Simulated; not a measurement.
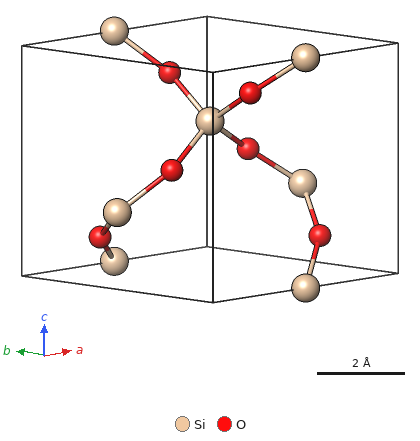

Lattice vibrations of crystalline SiO$_{2}$, at the zone centre. The picture is a ball-and-stick view of the cell of the calculation, seen from a free direction.

These are results of an electronic-structure code, DFT r2SCAN, scalar-relativistic, plane waves, PAW, not measurements. Settings: plane-wave cutoff 500 eV; k-point mesh 6 × 6 × 4; occupations gaussian; smearing width 0.05 eV; no spin polarisation.

Frequencies are those without the non-analytic (LO–TO) term.

Give the spectrum at this point.

The calculation's cell holds 9 atoms, so there are 24 optical modes, in 16 levels. The optical modes span 3B₁ + 4E₁ + 4E₂ + 2B₂ + 2A₂ + A₁. One level is unstable (imaginary frequency).

```json
{"level": "1", "symmetry": "B₁", "frequency (cm⁻¹)": "75i", "activity": "silent"}
{"level": "2", "symmetry": "E₁", "frequency (cm⁻¹)": "74", "activity": "infrared- and Raman-active"}
{"level": "3", "symmetry": "E₂", "frequency (cm⁻¹)": "245", "activity": "Raman-active"}
{"level": "4", "symmetry": "B₁", "frequency (cm⁻¹)": "359", "activity": "silent"}
{"level": "5", "symmetry": "E₂", "frequency (cm⁻¹)": "395", "activity": "Raman-active"}
{"level": "6", "symmetry": "B₂", "frequency (cm⁻¹)": "408", "activity": "silent"}
{"level": "7", "symmetry": "E₁", "frequency (cm⁻¹)": "411", "activity": "infrared- and Raman-active"}
{"level": "8", "symmetry": "A₂", "frequency (cm⁻¹)": "420", "activity": "infrared-active"}
{"level": "9", "symmetry": "A₁", "frequency (cm⁻¹)": "440", "activity": "Raman-active"}
{"level": "10", "symmetry": "E₂", "frequency (cm⁻¹)": "678", "activity": "Raman-active"}
{"level": "11", "symmetry": "B₂", "frequency (cm⁻¹)": "777", "activity": "silent"}
{"level": "12", "symmetry": "E₁", "frequency (cm⁻¹)": "782", "activity": "infrared- and Raman-active"}
{"level": "13", "symmetry": "E₁", "frequency (cm⁻¹)": "1101", "activity": "infrared- and Raman-active"}
{"level": "14", "symmetry": "A₂", "frequency (cm⁻¹)": "1105", "activity": "infrared-active"}
{"level": "15", "symmetry": "B₁", "frequency (cm⁻¹)": "1125", "activity": "silent"}
{"level": "16", "symmetry": "E₂", "frequency (cm⁻¹)": "1206", "activity": "Raman-active"}
```

The displacement patterns (one member of each degenerate set), 6 of the levels:

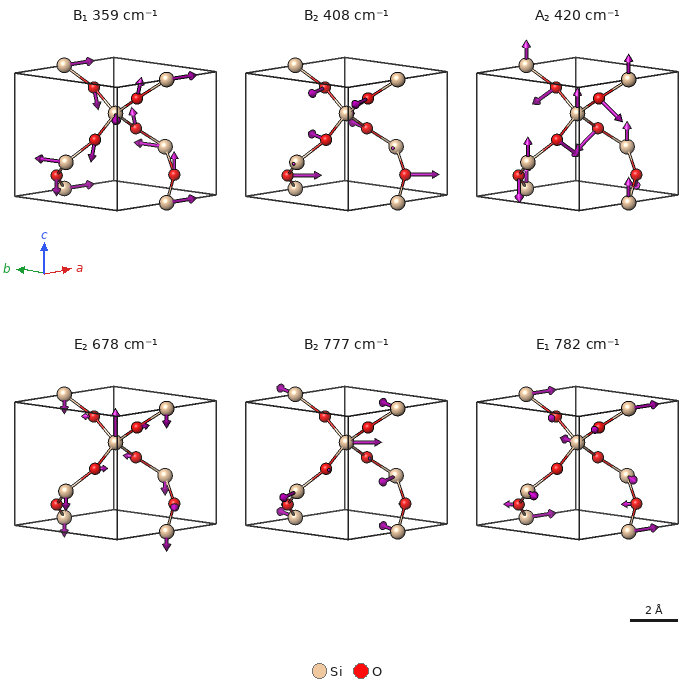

Cost: a run of the r2SCAN phonon calculation behind this took 67 s (wall time) on 2 threads of Intel Xeon 6975P-C (Granite Rapids), with a peak memory of 1.1 GiB. Launch command: `dft run input.yaml --threads 2 --pin off --max-ram 5120MiB --backend cpu --events-out ev --progress --plain --runs-dir out`. The host was shared with other jobs. The program was a development build.
